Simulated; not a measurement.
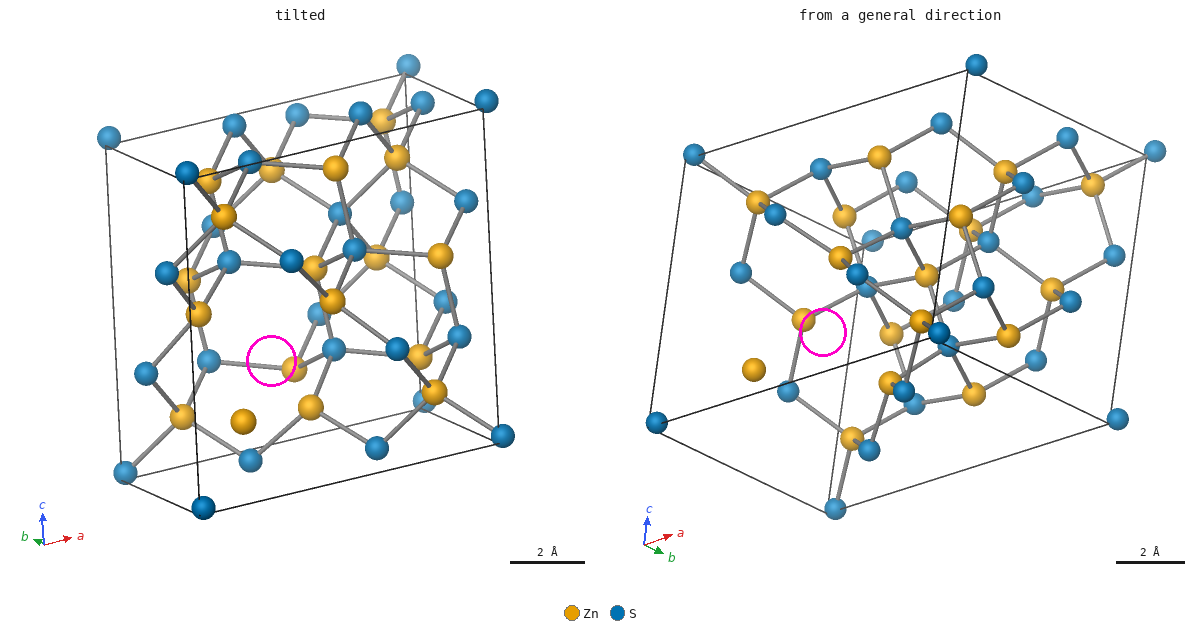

The figure gives a ball-and-stick picture of the atoms, viewed slightly off an axis and from a general direction. The supercell is drawn as a box. The host is ZnS, in a cell of 36 sites, and the cell carries a charge of +1. A ring marks the defect's site.

What imperfection does the supercell contain?

Answer. A sulfur vacancy. Around the empty site lie four Zn at about 2.5 to 2.6 Å.

Theory: DFT PBE, scalar-relativistic, plane waves, PAW. Numerical settings: 420 eV cutoff, the zone sampled with 2×2×2 points, Gaussian smearing of 0.01 eV, collinear spins.

Is there a net spin in the supercell?

Answer. Yes, a net moment of 1.0 μB per cell in this solution.

The atoms were relaxed in the host's cell with DFT PBE, scalar-relativistic, plane waves, PAW.

Time and hardware: the PBE relaxation behind this (35 atoms in its input) took 83 s (wall time) on 4 threads of Intel Xeon at 2.6 GHz (Ice Lake), with a peak memory of 3 GiB. The machine was shared with other jobs. The program was a development build.
